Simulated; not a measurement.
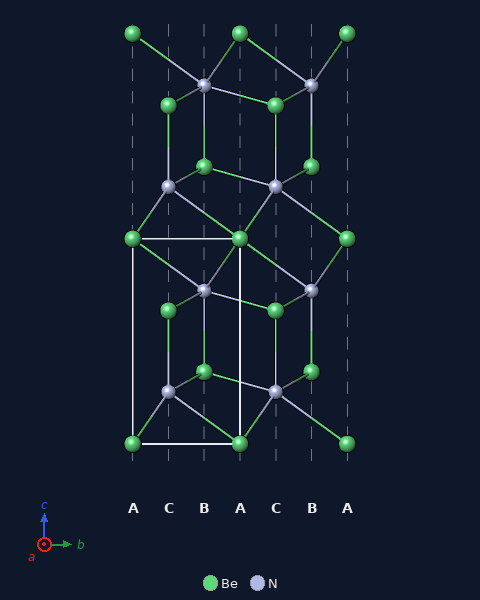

The picture looks along a close-packed row of the hexagonal mesh; c points upwards. The dashed lines mark the three columns A (0, 0), B (1/3, 2/3) and C (2/3, 1/3). The sequence starts with the first layer at or above the cell's origin.

Be₃N₂. Coordinates: the input geometry of an electronic-structure calculation (not necessarily at equilibrium).

Q: Read off the stacking sequence over one period.

A: Be(A) – N(C) – Be(B) – Be(C) – N(B) (five layers in 4.67 Å).

Q: How are the N layers alone stacked?

A: N layers alone: CB, the hexagonal close-packed type.

Q: Which positions between or in the N layers do the other atoms fill?

A: Be: two tetrahedral sites and one octahedral site, counted in one hexagonal cell.

Time and hardware: the PBE+D3(BJ) single point behind this (5 atoms in its input) needed 1.1 s (wall time) on one thread (processor not recorded). The program was a development build.
